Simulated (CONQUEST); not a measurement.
## Energy of Sb along an even scaling of the cell

System: Sb (P6₃/mmc, 4 atoms in the cell).
Method: Kohn-Sham DFT of a periodic cell, PBEsol, PseudoDojo NC PBEsol, no spin polarisation (CONQUEST 1.3).

The 7 runs differ only in the geometry, by an even scaling of the cell at fixed fractional positions. The structure derives from a Materials Project entry.

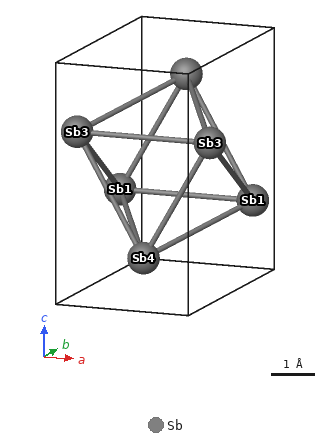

Figure 1. The structure of run 4 (ball-and-stick view of the cell of the calculation, seen slightly off an axis; atoms are numbered from 1 in the order of the input). An atom can appear more than once, as a periodic image.

### Input of run 4
```
IO.Title Sb
IO.Coordinates coords.dat
IO.FractionalAtomicCoords T
IO.Iprint 2
IO.Iprint_init 1
General.NumberOfSpecies 1
General.PseudopotentialType hamann
AtomMove.TypeOfRun static
AtomMove.FullStress T
Grid.PointsAlongX 32
Grid.PointsAlongY 60
Grid.PointsAlongZ 60
DM.SolutionMethod diagon
Diag.MPMesh T
Diag.GammaCentred T
Diag.MPMeshX 8
Diag.MPMeshY 5
Diag.MPMeshZ 5
Diag.kT 0.00183747
minE.SCTolerance 1e-6
SC.MaxIters 100
IO.AtomChargeOutput T
%block ChemicalSpeciesLabel
1 121.750 Sb
%endblock
```

Command:
```bash
OMP_NUM_THREADS=1 Conquest
```

Lattice vectors (Å) and fractional positions of run 4:
```
   3.354532    0.000000    0.000000
   0.000000    5.470161    0.000000
   0.000000    0.000000    5.810221
Sb  0.000000  0.750000  0.333333
Sb  0.500000  0.750000  0.833333
Sb  0.000000  0.250000  0.666667
Sb  0.500000  0.250000  0.166667
```

Run 6 has the same physical settings and fractional positions; its lattice vectors (Å) are:
```
   3.398676    0.000000    0.000000
   0.000000    5.542145    0.000000
   0.000000    0.000000    5.886680
```

### Results, with one run withheld

| run | volume per atom (Å³) | free energy per atom, from the lowest run given (meV) | pressure (GPa) |
| --- | --- | --- | --- |
| 1 | 25.055 | 19.54 | 4.49 |
| 2 | 25.588 | 7.89 | 2.47 |
| 3 | 26.121 | 1.86 | 1.17 |
| 4 | 26.654 | 0.00 | −0.05 |
| 5 | 27.187 | 2.44 | −1.33 |
| 6 | 27.720 | ? | ? |
| 7 | 28.253 | 18.17 | −3.33 |

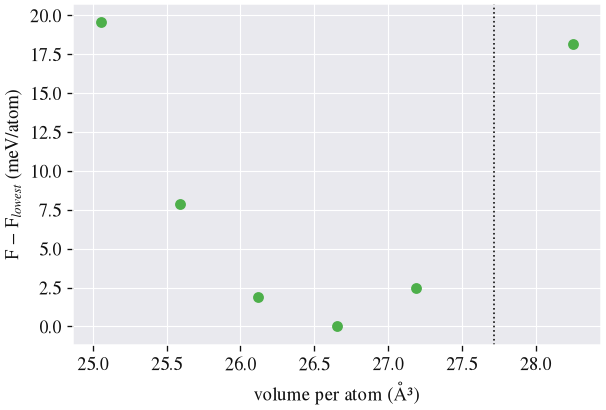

Figure 2. Free energy per atom of the runs given; the dotted line marks run 6.

Estimate the energy of run 6 from the others.

A cubic polynomial in V^(−2/3) (the Birch–Murnaghan form), fitted to the 6 runs given, misses them by at most 0.15 meV per atom. With x = V^(−2/3) − 0.11267 Å⁻², it reads F = 0.17345 + 812.1 x + 9.3434e+05 x² + 1.7987e+06 x³ (meV per atom). At run 6 it gives 8.65 meV per atom, and the run itself gives 8.52. The slope of the fit gives a pressure −dF/dV of −2.38 GPa there, and the run prints −2.44 GPa. The two needn't agree exactly: the fit is approximate, and the printed stress carries an error of its own. The fit has its minimum at 26.596 Å³ per atom, where V d²F/dV² gives 62.9 GPa. Cell shape and fractional positions are held, so this is the stiffness under even scaling; the relaxed bulk modulus wasn't computed.

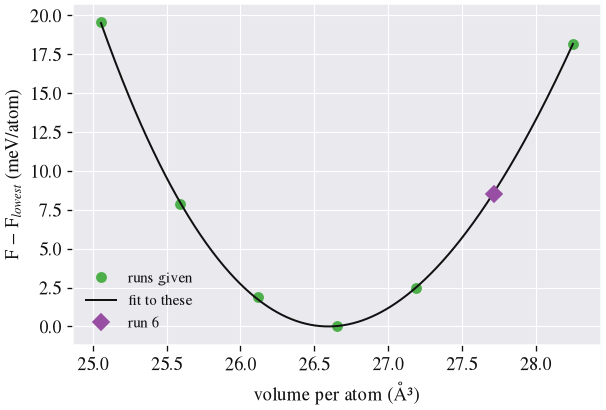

Figure 3. The fit and the withheld run.

### Some lines of the output (run 6)
```
[...]
      Using Fermi-Dirac smearing
          Free Energy (E-TS)               :      -363.060533431756880 Ha
          DFT Total Energy                 :      -363.053357094560283 Ha
          Free Energy (E-TS)               :      -363.056172970233092 Ha
          DFT Total Energy                 :      -363.054986295263689 Ha
          Free Energy (E-TS)               :      -363.055676786508968 Ha
          DFT Total Energy                 :      -363.055146186295701 Ha
          Free Energy (E-TS)               :      -363.055671555982087 Ha
          DFT Total Energy                 :      -363.055145815814058 Ha
          Free Energy (E-TS)               :      -363.055671752218359 Ha
          DFT Total Energy                 :      -363.055146010050862 Ha
      | Free Energy as E-TS      =      -363.055671752218359 Ha
      |* DFT total energy        =      -363.055146010050862 Ha
    force: Average pressure:     -2.44381533 GPa
```

Notes: With a small basis of atomic orbitals these values can differ much from converged plane-wave results.

Run times: 7 timed runs behind this (PBEsol equation of state) needed 61 to 95 s of wall time each (median 82 s), on one thread of Intel Xeon Platinum 8259CL (Skylake/Cascade Lake). The hosts were shared with other jobs.
